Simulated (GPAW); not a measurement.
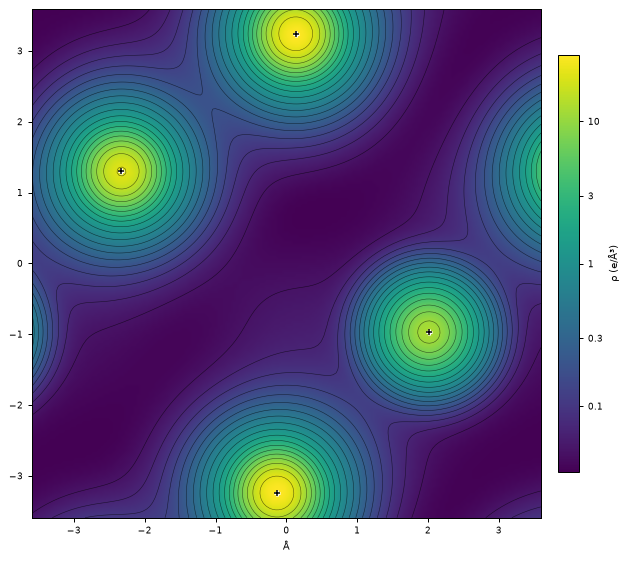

The valence charge density (pseudo) on a plane through atoms (crosses mark nuclei in the plane).

The calculation used GPAW, Kohn-Sham DFT of a periodic cell, RPBE, GPAW PAW data sets (gpaw-data 1.2.1).

Candidates:
A. HfO₂, a = 5.12 Å, b = 5.12 Å, c = 5.12 Å, α = 90.00°, β = 90.00°, γ = 90.00°. Space group Fm-3m; computed pressure about 3 GPa in this cell.
B. CaHg₂, a = 5.41 Å, b = 5.41 Å, c = 3.59 Å, α = 90.00°, β = 90.00°, γ = 120.00°. Space group P-3m1; a structure from a database of computed crystals, not necessarily the ambient phase; computed pressure about 2 GPa in this cell.

Which system is this?

Answer. Candidate B: CaHg₂ on the (111) plane of the conventional cell, which holds Hg and Ca. Ca–Hg (3.13 Å): the density is about 0.15 e/Å³ at the midpoint, with its minimum of 0.12 e/Å³ about 1.4 Å from Ca. Hg–Hg (3.14 Å): the density is about 0.19 e/Å³ at the midpoint.

Wall times with 3 atoms in the input: RPBE band structure, 63 s; RPBE single point, 67 s. They ran on one thread of Arm Neoverse V2. The times give a sense of scale, and aren't a controlled comparison. The hosts were shared with other jobs.
